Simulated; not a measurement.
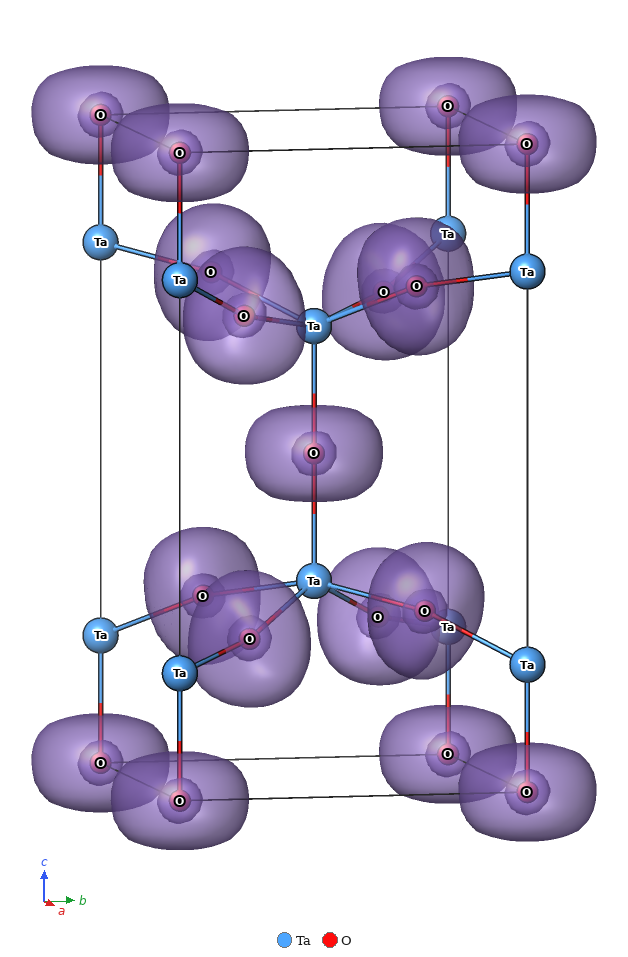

Ta₂O₅. Isosurface of the electron localisation function at 0.65 (purple), seen slightly off an axis. Core shells and regions of very low density are left out. Sticks mark near contacts.

Space group I-42m; a cell that goes back to a database of computed crystals (as listed there, or changed since), not necessarily the ambient phase; not relaxed (largest force 0.5 eV/Å); computed pressure about −2 GPa in this cell.

The calculation used DFT PBEsol, scalar-relativistic, plane waves, PAW.

Q: Identify the bonds, lone pairs and shells in this picture.

A: At this value the surface marks out ten regions wrapped around O (the valence shell of each), counted in one cell of 14 atoms. Regions shared between cells count once. Along the contacts the grid gives the following. Ta–O (1.88 Å): the ELF peaks at about 0.80 in the valence shell of O, 0.6 Å from its nucleus, and drops to about 0.25 between the two atoms (no localised pair shows between them). Ta–O (1.95 Å): the ELF peaks at about 0.80 in the valence shell of O, 0.6 Å from its nucleus, and drops to about 0.20 between the two atoms; no localised pair shows between them.

Q: Does the calculation make it a metal, or give it a gap?

A: It is gapped, with a Kohn–Sham gap of 1.8 eV at the computed k-points (the band edges may lie off the mesh, which would make the gap smaller).

Time and hardware: the PBEsol single point behind this (7 atoms in its input) took 17 s on 2 threads of Arm Neoverse V2, with a peak memory of 0.5 GiB. Launch command: `dft run input.yaml --threads 2 --pin off --max-ram 5120MiB --backend cpu --events-out ev --progress --plain --runs-dir out`. The host was shared with other jobs. The program was a development build.
